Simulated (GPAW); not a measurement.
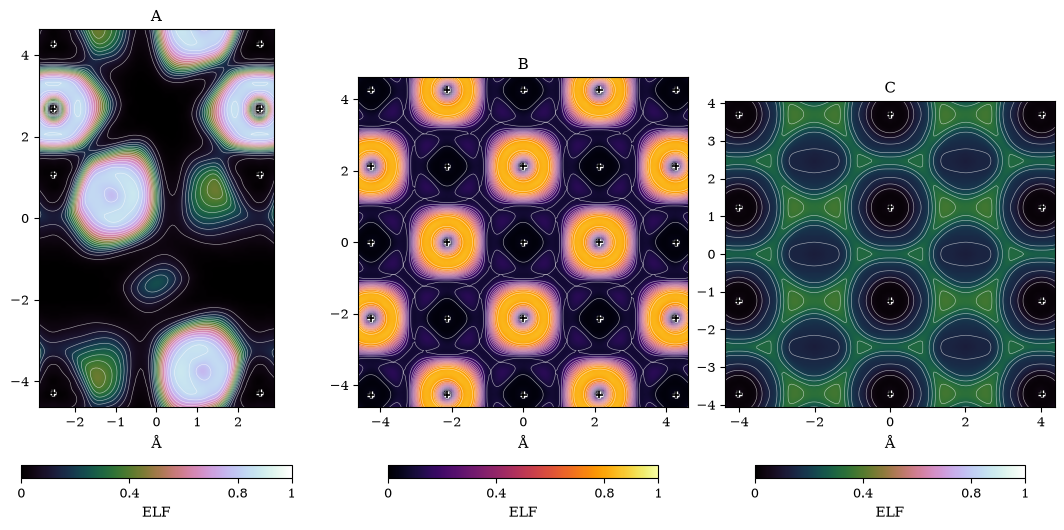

The ELF of 3 systems, each on a plane through atoms (crosses mark nuclei in the plane).

Level of theory: Kohn-Sham DFT of a periodic cell, PBE, GPAW PAW data sets (gpaw-data 1.2.1) (GPAW).

System 1: Co, the (11̄0) plane of the conventional cell. Space group P6₃/mmc; a cell that goes back to a database of computed crystals (as listed there, or changed since), not necessarily the ambient phase; computed pressure about 5 GPa in this cell; spin-polarised.

```
Co
1.0
     2.47200    0.00000    0.00000
    -1.23600    2.14081    0.00000
     0.00000    0.00000    4.02114
Co
2
Direct
  0.66667 0.33333 0.75000
  0.33333 0.66667 0.25000
```

System 2: CoO, the (001) plane of the conventional cell. Space group Fm-3m; spin-polarised.

```cif
data_structure
_symmetry_space_group_name_H-M 'P 1'
_symmetry_Int_Tables_number 1
_cell_length_a 4.2630
_cell_length_b 4.2630
_cell_length_c 4.2630
_cell_angle_alpha 90.000
_cell_angle_beta 90.000
_cell_angle_gamma 90.000
_cell_volume 77.47
loop_
_atom_site_label
_atom_site_type_symbol
_atom_site_fract_x
_atom_site_fract_y
_atom_site_fract_z
_atom_site_occupancy
Co1 Co 0.00000 0.00000 0.00000 1
Co2 Co 0.50000 0.50000 0.00000 1
Co3 Co 0.50000 0.00000 0.50000 1
Co4 Co 0.00000 0.50000 0.50000 1
O1 O 0.50000 0.00000 0.00000 1
O2 O 0.00000 0.50000 0.00000 1
O3 O 0.00000 0.00000 0.50000 1
O4 O 0.50000 0.50000 0.50000 1
```

System 3: SiO2, the (010) plane of the conventional cell. Space group P6₃22; a cell that goes back to a database of computed crystals (as listed there, or changed since), not necessarily the ambient phase; not relaxed (largest force 0.5 eV/Å); computed pressure about 7 GPa in this cell.

Which map belongs to which system?

Panel A is system 3, SiO2: the plane holds Si and O. Si–O (1.60 Å): the ELF peaks at about 0.85 between the atoms (a polar covalent bond). Panel B is system 2, CoO: the plane holds Co and O. Co–O (2.13 Å): the ELF peaks at about 0.85 in the valence shell of O, 0.6 Å from its nucleus, and is about 0.15 at the midpoint (no shared electron pair shows on this line). Panel C is system 1, Co: the plane holds Co. Co–Co (2.47 Å): the ELF is about 0.30 at the midpoint: no shared electron pair shows on this line.

Run times: 3 timed runs behind this (PBE single point; inputs of 2 to 12 atoms) needed 18 s to 3 min of wall time each, on one thread of AMD EPYC 9R45 (Zen 5) or Arm Neoverse V2. The hosts were shared with other jobs.
